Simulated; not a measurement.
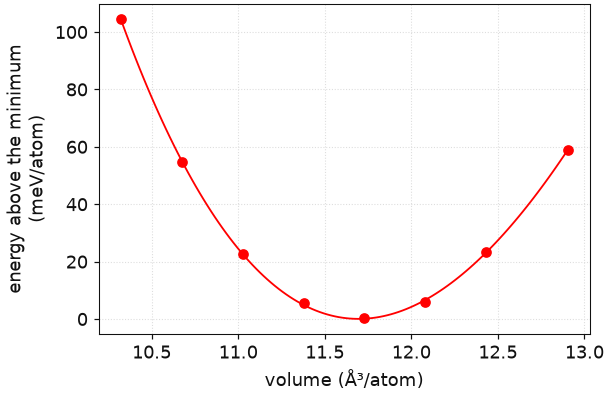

Computed with an electronic-structure code: third-order Birch-Murnaghan fit to density functional energies at scaled volumes of the given relaxed cell, shape and atoms relaxed at each volume (as far as symmetry leaves them free); energies count from the fitted minimum; plane waves with PAW datasets, Γ-centred k mesh. Level: r2SCAN, collinear spin. The state reached is ferromagnetic.

wave cutoff 500 eV; k mesh 6×6×6; occupations Gaussian; smearing width 0.1 eV.

Cell as given: a = 5.725 Å, b = 5.725 Å, c = 5.725 Å, α = 90.00°, β = 90.00°, γ = 90.00°; 16 atoms.

Energy above the minimum against volume for Fe₁₅Co, space group Pm-3m (No. 221).

A third-order Birch–Murnaghan fit gives V0 = 11.69 Å³/atom, B0 = 174 GPa and B′ = 3.3. The energy above the minimum is 104.6 meV/atom at volume 10.322 Å³/atom and 58.9 meV/atom at 12.902 Å³/atom; the lowest computed point is at volume 11.729 Å³/atom (0.4 meV/atom), and no other minimum shows. The solid is metallic at every point.

Caveats: state may not be the lowest.

Wall-clock times with 16 atoms in the input, where recorded: r2SCAN relaxation (7 runs), 87 s to 2.5 min each; r2SCAN cell relaxation, 2 min. They ran on 4 threads of Intel Xeon 6975P-C (Granite Rapids). This isn't a like-for-like benchmark. The hosts were shared, and the program was a development build.
